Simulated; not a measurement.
## Single-point calculation of W

The run: single-point calculation of W (4 atoms in the cell). Method and program: DFT PBEsol, scalar-relativistic, plane waves, PAW, no spin polarisation.

The structure derives from an entry of the Crystallography Open Database. It belongs to a series of runs on one base structure; here: the crystal opened by +0.75 A across the cut. Figures and captions count atoms from 1; the log counts them from 0 in places.

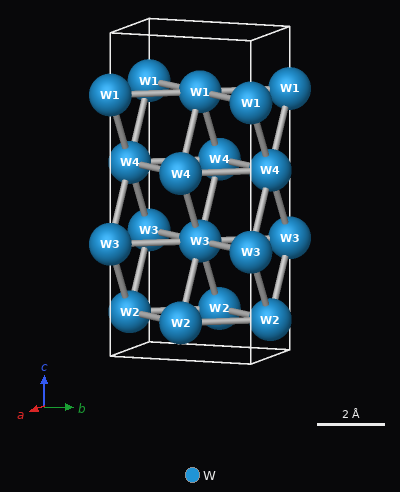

**Figure 1.** The structure as given in the input (ball-and-stick view of the cell 2 times as large as that of the calculation, set on its symmetry axes, seen slightly off an axis; atoms are numbered from 1 in the order of the input). An atom can appear more than once, as a periodic image. Near neighbours in the periodic cell (some may lie outside the picture): W has 6 W at 2.77 Å; W has 8 W at 2.77 Å.

The input:
```yaml
crystal:
  lattice:
    - [-1.5973, 1.5973, -1.5973]
    - [-1.5973, -1.5973, 1.5973]
    - [0.0, 6.9195300859, 6.9195300859]
  atoms:
    - { symbol: W, position: [0.0, 0.0, 0.8079378123] }
    - { symbol: W, position: [0.5, 0.5, 0.1154196875] }
    - { symbol: W, position: [0.0, 0.0, 0.3462590624] }
    - { symbol: W, position: [0.5, 0.5, 0.5770984374] }
basis:
  ecutwfc: 420
kpoints:
  mp_grid: { grid: [18, 18, 5] }
hamiltonian:
  xc: pbesol
scf:
  occupations: { method: gaussian, width: 0.15 }
output:
  forces: true
  stress: true
  eigenvalues: true
  write_density: true
  write_potential: true
  elf: true
  volumetric_format: npy
```

Command:
```bash
dft run input.yaml --threads 2 --pin off --max-ram 5120MiB --backend cpu --events-out ev --progress --plain --runs-dir out
```

Output:
```
Engine: dft, aarch64-unknown-linux-gnu
Pseudopotentials: kind: paw
Pseudopotential: W, paw, valence charge 14, recommended cutoff 420 eV (normal), W.paw
Functional definition: PBEsol
  exchange = pbesol_x
  correlation = pbesol_c
Crystal: 4 atoms, lattice volume = 70.617 Å³
Basis set: ecut = 420 eV, 1383 PW (Γ), exchange–correlation on 40×40×144 points (8 copies of the dense FFT grid, shifted against one another)
Bands: 34, of which v1, the nominal top of the filled ones, is band 28 counted from 1 (27 counted from 0)
Symmetry: 8 space group operations
Space group: Cmme (ITA 67), of the structure as read, at distance tolerance 4.1e-5 Å
k-points: 273 of 1620
Non-local potential: W, projectors of the file, l = 0: 3, l = 1: 2, l = 2: 2, l = 3: 1
PAW form: soft (Blöchl's): semilocal exchange-correlation on the pseudo side does not see the compensation charge
PAW frozen core: W, regenerated for the run's functional, and the local potential with it (the file was generated under x = pbe(κ = 0.804, μ = 0.2195149727645171), c = pbe(β = 0.06672455060314922))
PAW one-centre angular grid: W, 590 points (default); XC on 64 Gauss nodes
Initial density: superposition of atomic densities (neutral atoms: chi_scale 0, normalization atom), corrected by the library's trained network
Initial wavefunctions: pseudopotential atomic-orbital guess
Functional: x = pbesol(κ = 0.804, μ = 0.12345679012345678), c = pbesol(β = 0.046)
SCF iter   1: F=—  HF=-41024.792716 eV  |F-HF|=—  |Δ(HF+E_count)|=         —  Δρ=4.31e-3  dr2=3.19e-2  ethr=1.77e-3  ⟨swp⟩=4.6  Hψ=35619  notcnv=0
preconditioner: auto → Kerker (q_TF=auto, 2.625 Å⁻¹)  [metal: Δε(μ)=0.002 eV  Ē_g=4.799 eV  σ=0.150 eV  W_gap=0.01  n_scr=20 (ndim 8)  ℏωp=21.6 eV  f_vac=0.000  D(μ)=2.21/eV (n_scr^D=6)]
SCF iter   2: F=—  HF=-41024.790903 eV  |F-HF|=—  |Δ(HF+E_count)|=   1.81e-3  Δρ=2.43e-3  dr2=1.02e-2  ethr=5.70e-5  ⟨swp⟩=1.1  Hψ=11492  notcnv=0
SCF iter   3: F=—  HF=-41024.790236 eV  |F-HF|=—  |Δ(HF+E_count)|=   6.67e-4  Δρ=2.76e-4  dr2=5.66e-5  ethr=1.82e-5  ⟨swp⟩=1.8  Hψ=9809  notcnv=0
SCF iter   4: F=—  HF=-41024.790227 eV  |F-HF|=—  |Δ(HF+E_count)|=   8.95e-6  Δρ=5.61e-5  dr2=1.35e-5  ethr=1.01e-7  ⟨swp⟩=2.0  Hψ=12463  notcnv=0
SCF iter   5: F=—  HF=-41024.790226 eV  |F-HF|=—  |Δ(HF+E_count)|=   1.10e-6  Δρ=1.89e-5  dr2=1.35e-6  ethr=2.42e-8  ⟨swp⟩=1.5  Hψ=9254  notcnv=0
SCF iter   6: F=—  HF=-41024.790226 eV  |F-HF|=—  |Δ(HF+E_count)|=   1.76e-7  Δρ=4.30e-6  dr2=1.02e-7  ethr=2.40e-9  ⟨swp⟩=2.0  Hψ=11010  notcnv=0
SCF iter   7: F=-41024.790226 eV  HF=-41024.790226 eV  |F-HF|=3.64e-10  |Δ(HF+E_count)|=   8.86e-9  Δρ=7.96e-7  dr2=5.68e-10  ethr=1.79e-10  ⟨swp⟩=10.9  Hψ=56728  notcnv=0
SCF 1 converged in 7 iterations: F = -41024.790226 eV  dr2 = 5.68e-10
  greatest PAW one-centre occupation: 1.000 electrons in one spin orbital (limit 2), on the W atom at site 1 (counted from 0), in its partial waves of l = 0
```

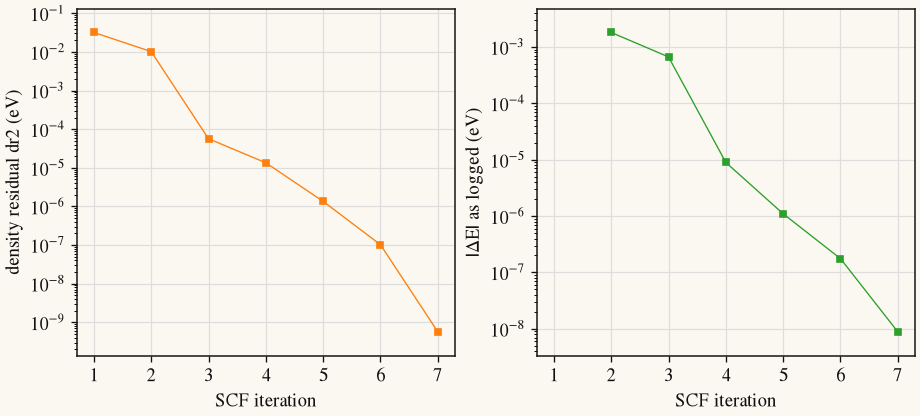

**Figure 2.** Convergence of the self-consistent field: density residual dr2 and size of the energy change against the SCF iteration. The residual falls at every step.

```
SCF converged after 7 iterations
Free energy (F): -41024.790226 eV
Harris-Foulkes:  -41024.790226 eV  (|F-HF|=3.64e-10)
Internal energy: -41024.765295 eV  (E = F + TS)
E sigma→0 (E₀):  -41024.777761 eV
Entropy (-TS):   -0.024931 eV (-6.233 meV/atom)
Fermi energy:    19.765196 eV
--- Per-component energies (eV) ---
  E_band       = -478.653390
  E_kinetic    = 1786.695364
  E_local      = -3052.201441  (includes V_loc(G=0)·N_el)
  E_nonlocal   = 12.167150
  E_hartree    = 1114.528041
  E_xc         = -1055.014025
  E_vxc        = -946.909153  (∫ρ·V_xc dr)
  E_paw        = -33743.289540  (= ΣΔE_a)
  E_vpaw       = -507.460952  (= ΣTr[D̂ρ^β])
  E_aug_tail   = -0.000256  (compensation charges beyond the density's cutoff)
  E_ewald      = -6088.537757
  E_core_change = 0.887169  (= ΣΔE_core)
  E_smearing   = -0.024931  (= −TS)
  E_closure    = 0.000000  (closes the sum)
  Σ components = -41024.790226   (vs F -41024.790226, Δ=0.00e0)
--- Forces (eV/Å), atoms counted from 1 ---
  atom   1  W      0.00000000     0.90340595     0.90340595
  atom   2  W      0.00000000    -0.90340595    -0.90340595
  atom   3  W      0.00000000    -0.21873004    -0.21873004
  atom   4  W      0.00000000     0.21873004     0.21873004
  max |Σ_I F_I| component: 2.22e-16 eV/Å
--- Stress (GPa, compression-positive) ---
      -18.019711       0.000000      -0.000000
        0.000000     -21.920065      -4.131630
       -0.000000      -4.131630     -21.920065
  P = ⅓ Tr σ = -20.6199 GPa (-206.199 kbar)
--- Band table (eV; the first three rows and the last of 273) ---
  k-point 0: bands = ["-54.3858", "-54.3764", "-54.3084", "-54.2545", "-19.0804", "-18.7959", "-18.4874", "-18.3347", "-18.2277", "-18.1172", "-18.0943", "-18.0188", "-18.0053", "-18.0023", "-17.9947", "-17.9938", "10.6587", "12.4889", "13.0692", "13.8471", "16.5163", "17.1417", "17.1872", "17.7643", "18.3443", "18.4166", "18.5239", "19.0416", "19.8863", "20.7700", "21.3382", "21.5309", "21.7793", "21.8101"]
  k-point 1: bands = ["-54.3851", "-54.3772", "-54.3082", "-54.2546", "-19.0720", "-18.8184", "-18.4668", "-18.3338", "-18.2306", "-18.1141", "-18.1008", "-18.0200", "-18.0053", "-18.0024", "-17.9947", "-17.9938", "10.7266", "12.1714", "13.3415", "13.8403", "16.5260", "17.1465", "17.2199", "17.8205", "18.3908", "18.4000", "18.5133", "19.0782", "19.6243", "20.6066", "21.3574", "21.5400", "21.7924", "21.8250"]
  k-point 2: bands = ["-54.3835", "-54.3790", "-54.3078", "-54.2547", "-19.0560", "-18.8540", "-18.4357", "-18.3321", "-18.2351", "-18.1124", "-18.1090", "-18.0222", "-18.0052", "-18.0024", "-17.9947", "-17.9938", "10.8753", "11.7932", "13.6279", "13.8075", "16.5433", "17.0875", "17.3768", "17.9127", "18.3396", "18.4825", "18.5750", "19.1326", "19.1472", "20.3799", "21.3993", "21.5214", "21.7799", "21.8765"]
  k-point 272: bands = ["-54.2746", "-54.2728", "-54.2022", "-54.1606", "-19.1427", "-19.0492", "-18.9301", "-18.8607", "-18.7700", "-18.7439", "-18.6567", "-18.6169", "-18.5103", "-18.4131", "-18.3235", "-18.0773", "14.1707", "14.4672", "14.6065", "15.0243", "15.1956", "15.5282", "16.9275", "17.9544", "18.1872", "19.3858", "19.9378", "20.9506", "21.0869", "21.5078", "22.6737", "22.8517", "22.9542", "24.7995"]
```

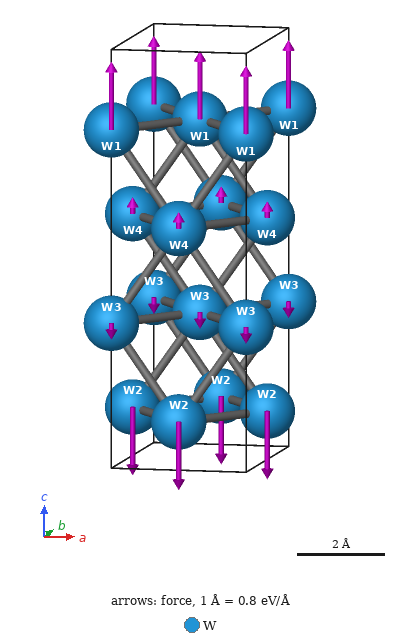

**Figure 3.** Forces on the atoms as pink arrows (ball-and-stick view of the cell 2 times as large as that of the calculation, set on its symmetry axes, seen slightly off an axis; atoms are numbered from 1 in the order of the input). The largest act on W1, W2 (1.28 eV/Å). The geometry is not a stationary point of this energy.

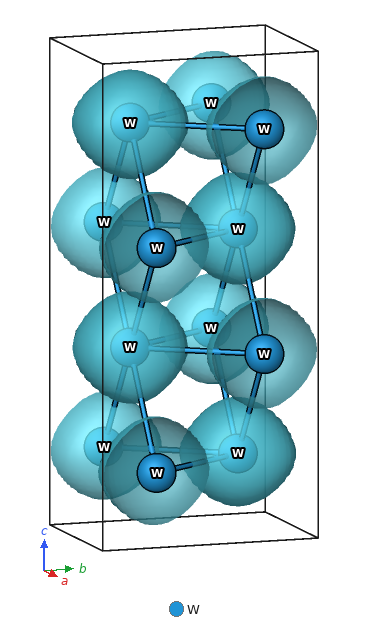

**Figure 4.** Isosurface of the valence charge density (pseudo) at 0.5 e/Å³ (cyan), seen slightly off an axis. Sticks mark near contacts. The outline is the cell set on symmetry axes. At this value the density breaks into separate islands; it holds about 75 % of the electrons treated as valence (semicore included). It is pinched off along the W–W (2.77 Å) contacts. On the grid the lowest density along these lines, outside the cores, is 0.41 e/Å³ (W–W, 2.77 Å). The fields are those of the smooth PAW valence density.

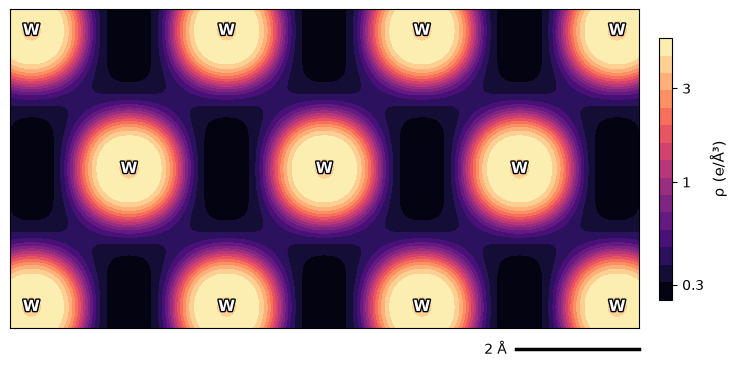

**Figure 5.** Valence charge density (pseudo) on the (001) plane of the conventional cell. W–W (2.77 Å): ρ is about 0.4 e/Å³ halfway. Away from the nuclei the density in this plane falls to 0.25 e/Å³ at its lowest.

Key numbers:

| quantity | value |
| --- | --- |
| outcome | converged |
| space group (tolerance 0.01 Å) | Cmme (67) |
| electrons treated | 56 |
| free energy | −41024.7902 eV |
| Fermi energy | 19.765 eV |
| gap on the k-point mesh | none (metallic) |
| pressure | −20.62 GPa |
| largest force (length of the vector) | 1.278 eV/Å |
| hardware | 2 threads of Arm Neoverse V1, 24 GiB of memory available, shared host |
| wall time | 25 s (CPU time 48 s) |
| peak memory | 0.65 GiB |

Notes:

Spin–orbit coupling is left out, which matters for W. The cell is under a tension of 21 GPa at this level, so it is not at its volume of zero pressure.
